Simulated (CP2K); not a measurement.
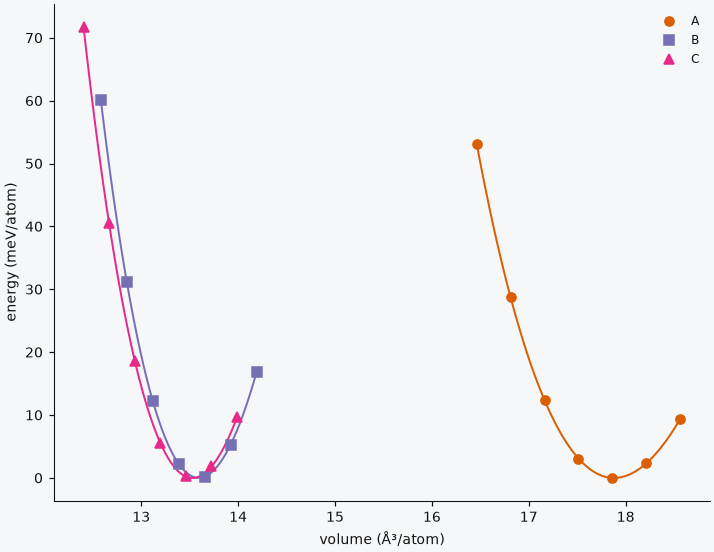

The plot gives the computed energy against volume, with one curve for each compound, for AlRh, AlRu and InPd (all in space group Pm-3m (No. 221)). The labels are replaced by letters.

Method: DFT in Gaussian orbitals with a plane-wave density, no spin polarisation; energies at scaled volumes of the given cell, shape and fractions fixed, counted from the fit's minimum, third-order Birch-Murnaghan fit (CP2K 2026.2). Level: r2SCAN.

| setting | value |
| --- | --- |
| occupations | Fermi–Dirac |
| potentials | GTH SCAN with UZH TZVP basis |
| density cutoff | 9184 eV |

> Which letter stands for which compound?

A: InPd; B: AlRu; C: AlRh.

Run times: 3 timed runs behind this (r2SCAN equation of state; inputs of 2 atoms) took 12 to 16 min of wall time each, on one thread of various Arm Neoverse and Intel Xeon processors. The hosts were shared with other jobs.
